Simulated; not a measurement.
Input of the run:

```
crystal:
  lattice:
    - [3.7717024501, 0.0, 0.0]
    - [-1.8858512251, 3.2663901373, 0.0]
    - [0.0, 0.0, 4.8218263585]
  atoms:
    - { symbol: Pt, position: [0.0, 0.0, 0.0] }
    - { symbol: Se, position: [0.3333333333, 0.6666666667, 0.2655437443] }
    - { symbol: Se, position: [0.6666666667, 0.3333333333, 0.7344562557] }
basis:
  ecutwfc: 420
kpoints:
  mp_grid: { grid: [12, 12, 10] }
  band_path:
    path:
      - [[0.0, 0.0, 0.0], [0.5, 0.0, 0.0], [0.33333333, 0.33333333, 0.0], [0.0, 0.0, 0.0], [0.0, 0.0, 0.5], [0.5, 0.0, 0.5], [0.33333333, 0.33333333, 0.5], [0.0, 0.0, 0.5]]
      - [[0.5, 0.0, 0.5], [0.5, 0.0, 0.0]]
      - [[0.33333333, 0.33333333, 0.5], [0.33333333, 0.33333333, 0.0]]
    npoints: 14
hamiltonian:
  xc: pbe
  dispersion: d3bj
scf:
  occupations: { method: gaussian, width: 0.1 }
  n_extra_bands: 7
output:
  forces: true
  stress: true
  eigenvalues: true
  populations: true
  dos: { projected: true, de: 0.02, nscf_kmesh: { grid: [18, 18, 15] } }
  bader: true
```

Command:
```bash
dft run input.yaml --threads 1 --pin off --max-ram 2560MiB --backend cpu --events-out ev --progress --plain --runs-dir out
```

What does the calculation give for the electronic structure? The path is Γ–M–K–Γ–A–L–H–A|L–M|H–K.

A metal: bands cross the Fermi level along this path. The last band that the electron count would fill rises to 0.78 eV above the Fermi level at Γ, leaving holes there, and the next band dips to 0.14 eV below it between H and A, holding electrons: an overlap of 0.92 eV. At A the nearest levels lie 1.71 eV below and 2.33 eV above the Fermi level. The density of states at the Fermi level isn't well fixed here: it changes fast, and within 0.3 eV it runs from 0.26 to 1.2 per eV and cell.

Spin-orbit coupling is left out, which matters for Pt.

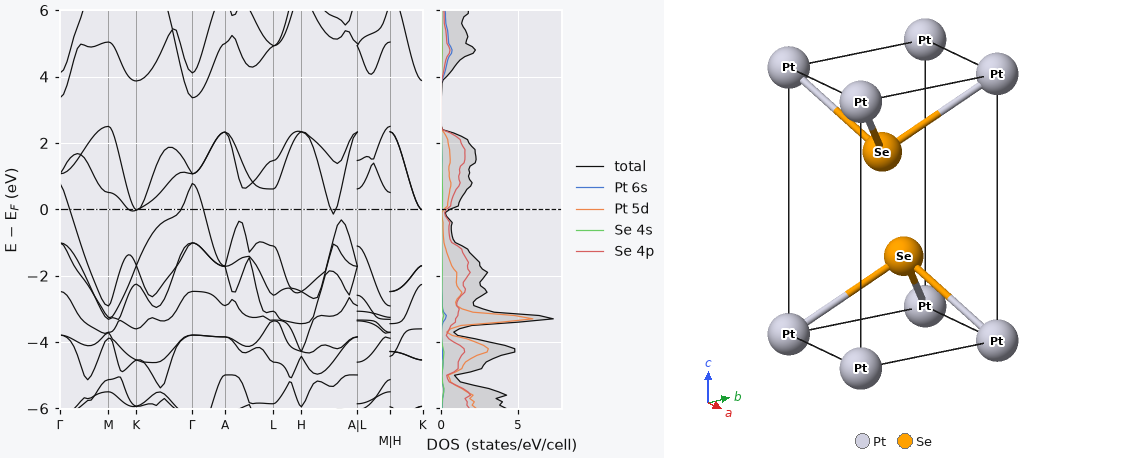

Band structure and density of states, beside the structure. Energies are counted from the Fermi level. The partial curves are projected on Löwdin-orthogonalised atomic shells.

A run of the PBE+D3(BJ) single point behind this (3 atoms in its input) took 1.7 min (wall time) on one thread of AMD EPYC 7R43 (Zen 3). The host was shared, and the program was a development build.
